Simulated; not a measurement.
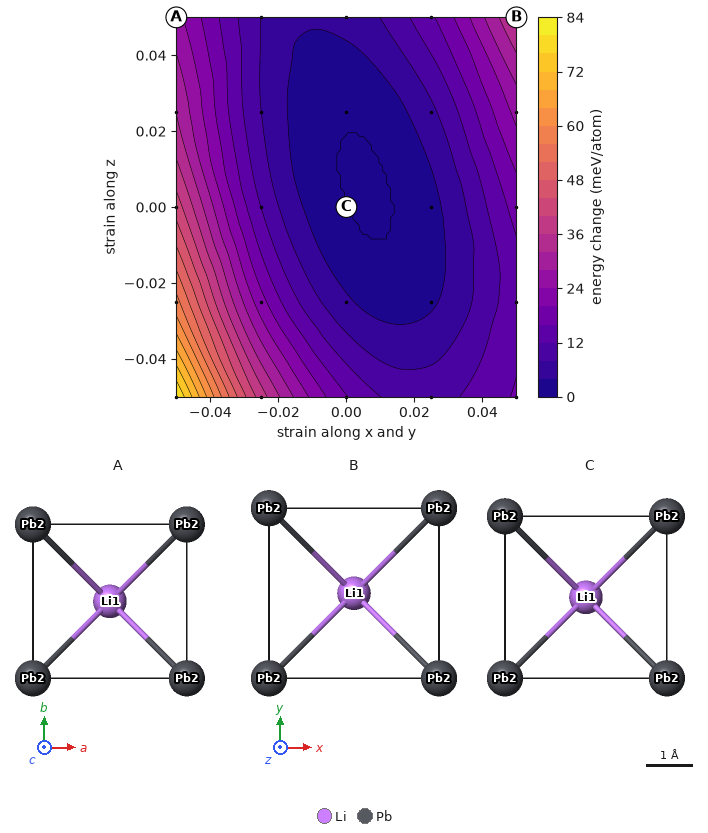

Energy scan for solid LiPb (Pm-3m), in which the cell is strained equally along x and y and separately along z, with the atoms kept at their fractional coordinates. x, y and z are the Cartesian axes of the input. The map is interpolated between the computed points (dots). The lettered frames are marked on it. The picture is a ball-and-stick view of the cell of the calculation, seen along the c axis.

All numbers below come from an electronic-structure code, DFT r2SCAN, scalar-relativistic, plane waves, PAW. (plane-wave cutoff 500 eV; k-point mesh 14 × 14 × 14; occupations gaussian; smearing width 0.15 eV; no spin polarisation). Energies (free energies at the smearing named) are counted from the cell as listed in its source, which wasn't relaxed.

Q: Where is the lowest point of the map, and what else does it tell?

A: In pairs of (strain along x and y; strain along z): the lowest computed point lies at (0.000, 0.000) (0.0 meV/atom), the highest at (−0.050, −0.050) (80.0 meV/atom). The valley is tilted: raising the in-plane strain is made harder by raising the strain along z (cross term 0.48 of the geometric mean of the two curvatures). Over the ranges scanned the energy rises more along the first axis, the in-plane strain. The pressure runs from −3.4 GPa at (0.050, 0.050) to 8.7 GPa at (−0.050, −0.050). The frames lie at A (−0.050, 0.050): 25.4 meV/atom, B (0.050, 0.050): 36.5 meV/atom, C (0.000, 0.000): 0.0 meV/atom.

Timing: 25 of the runs behind this (r2SCAN single point; inputs of 2 atoms) took 9.8 to 39 s of wall time each (median 24 s), on one thread of Arm Neoverse V1. Launch command: `dft run input.yaml --threads 1 --pin off --max-ram 2560MiB --backend cpu --events-out ev --progress --plain --runs-dir out`. The hosts were shared, and the program was a development build.
